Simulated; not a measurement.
Consider NbRu.

Space group Pm-3m; the calculation finds a residual pressure of about −2 GPa at this fixed cell.

```
CELL_PARAMETERS angstrom
3.18400 0.00000 0.00000
0.00000 3.18400 0.00000
0.00000 0.00000 3.18400
ATOMIC_POSITIONS crystal
Nb 0.00000 0.00000 0.00000
Ru 0.50000 0.50000 0.50000
```

Theory: DFT PBE, scalar-relativistic, plane waves, PAW.

What makes up the frontier states of this crystal?

The calculation finds no gap at the Fermi level.
The states at the Fermi level: Nb 4d (50 %) and Ru 4d (45 %) by Löwdin projection on a minimal orbital set; in space Ru about 60 % and Nb about 40 %.

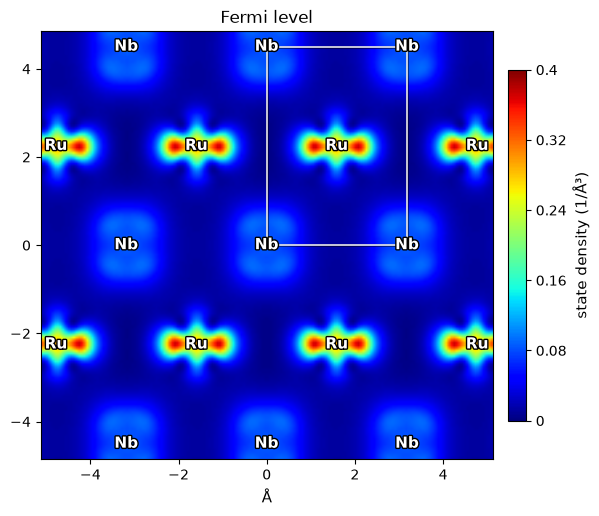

Computed densities of these states (window −0.25 to +0.25 eV about the Fermi level) on the (11̄0) plane of the conventional cell.

In a PAW calculation such maps are meaningful between the atoms, not at the nuclei.

Run times: of two timed runs behind this (inputs of 2 atoms), the shorter needed 4.2 s of wall time and the longer 22 s, on one thread of Arm Neoverse N1. The hosts were shared, so the times are rough. The program was a development build.
